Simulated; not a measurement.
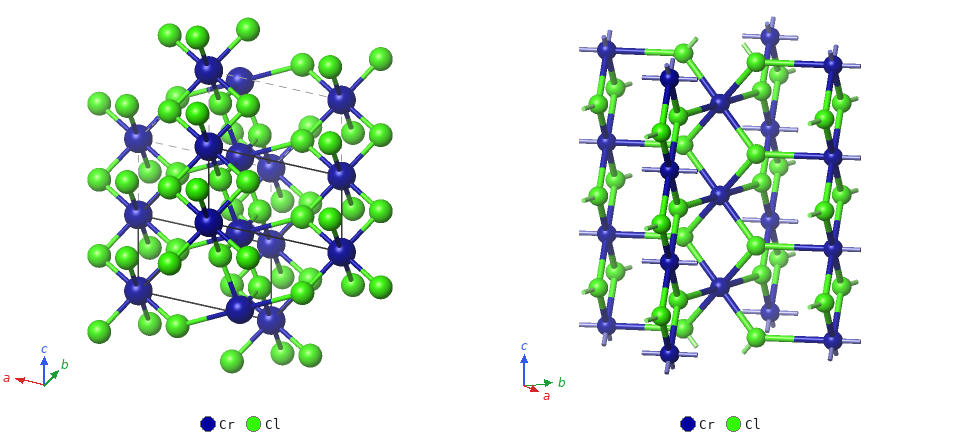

Left: the structure. Right: its underlying net. Nodes are coloured by element. Short stubs are edges that leave the cut-out.

CrCl₂ (space group Pnnm, No. 58). Coordinates: the input geometry of an electronic-structure calculation (not necessarily at equilibrium).

Bonds are taken as Cl–Cr below 3.3 Å. The graph is simplified in the usual way: terminal and isolated atoms are pruned, two-connected atoms become edges.

The result is a binodal (3,6)-connected, three-periodic net: Cl is a 3-connected node; Cr is a 6-connected node, in the ratio 2:1. It is the rtl net, known from rutile. It is a single net, without interpenetration.

| node | links | point symbol | coordination sequence |
| --- | --- | --- | --- |
| Cl | 3 | 4·6² | 3 14 19 62 51 144 |
| Cr | 6 | 4²·6¹⁰·8³ | 6 10 38 34 102 74 |

Cost: the run behind this (6 atoms in its input) took 13 s of wall time on 2 threads (processor not recorded). The program was a development build.
